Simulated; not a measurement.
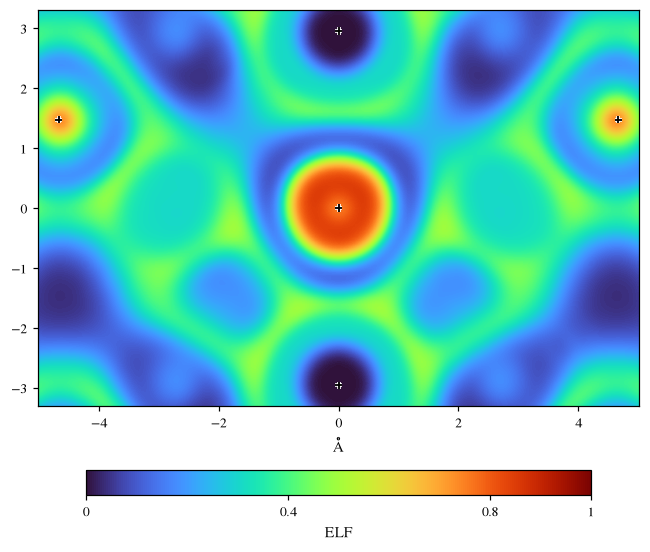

The electron localisation function on a plane through atoms (crosses mark nuclei in the plane).

All numbers below come from DFT PBEsol, scalar-relativistic, plane waves, PAW.

Candidates:
A. LuH₂, a = 4.96 Å, b = 4.96 Å, c = 4.96 Å, α = 90.00°, β = 90.00°, γ = 90.00°. Space group Fm-3m; computed without spin polarisation.
B. SrLaGaO₄, a = 3.84 Å, b = 3.84 Å, c = 12.47 Å, α = 90.00°, β = 90.00°, γ = 90.00°. Space group I4mm; a structure from a database of computed crystals, not necessarily the ambient phase.
C. HfTi₄Ni₅Sn₅, a = 9.34 Å, b = 9.34 Å, c = 5.91 Å, α = 90.00°, β = 90.00°, γ = 90.00°. Space group I-4; a generated structure, not necessarily the stable one; computed without spin polarisation.

**Which system is this?**

Candidate C: HfTi₄Ni₅Sn₅ on the (010) plane of the conventional cell, which holds Hf, Ni and Sn. Hf–Sn (2.96 Å): the ELF is about 0.35 at the midpoint.

Wall times: PBEsol single point (3 atoms), 26 s on one thread of Arm Neoverse V2; PBEsol cell relaxation (2 runs, 7 to 15 atoms), 2.2 to 16 min each on 4 threads of Arm Neoverse V1. Each time covers all that its run computed. The hosts were shared, so the times are rough. The program was a development build.
